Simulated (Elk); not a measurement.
Take the following structure.

Space group P-1 (No. 2). a = 4.312 Å, b = 4.400 Å, c = 6.091 Å, α = 88.39°, β = 89.99°, γ = 89.45°
```json
{"atom": "Cd", "site": "2i", "symmetry": "1", "x": "0.2770", "y": "0.2770", "z": "0.2500"}
{"atom": "Te", "site": "2i", "symmetry": "1", "x": "0.7661", "y": "0.7661", "z": "0.2500"}
```

Interpret the file: composition, symmetry and coordination.

Answer. Its composition is CdTe. The atoms follow space group P-1 (No. 2); the Bravais lattice is primitive triclinic. In the cell are 2 Cd, 2 Te, which makes 2 formula units. The Cd atoms are each bonded to six Te in an octahedral arrangement at 3.03 to 3.16 Å. About every Te there are six Cd in an octahedral arrangement at 3.03 to 3.16 Å. The bonds build a three-dimensional framework.

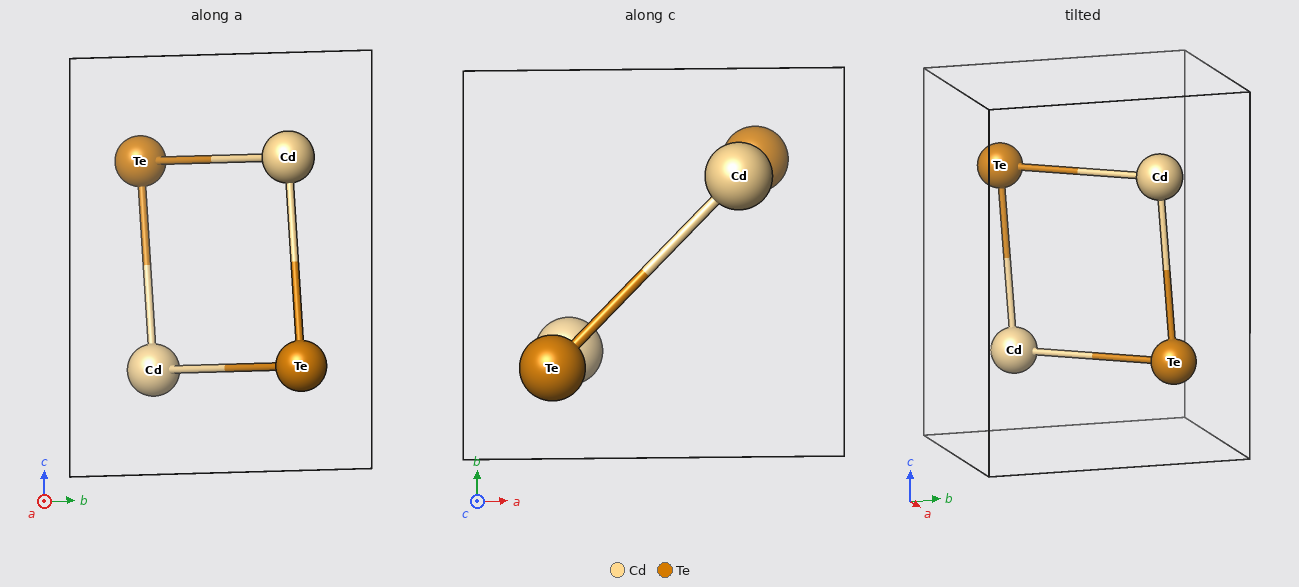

Shown here is a ball-and-stick view of the crystal, taken along the a axis, along the c axis and slightly off an axis. The edges of the conventional unit cell are marked.

Starting structure: a structure listed in the Materials Project. The cell was then strained or its atoms displaced on purpose. Elk was used for an electronic-structure calculation on it.

Run time: the Elk run behind this (4 atoms in its input) needed 7.8 min of wall time on one thread of Intel Xeon Platinum 8259CL (Skylake/Cascade Lake). The command was `OMP_NUM_THREADS=1 elk`. The host was shared with other jobs, which can slow a run.
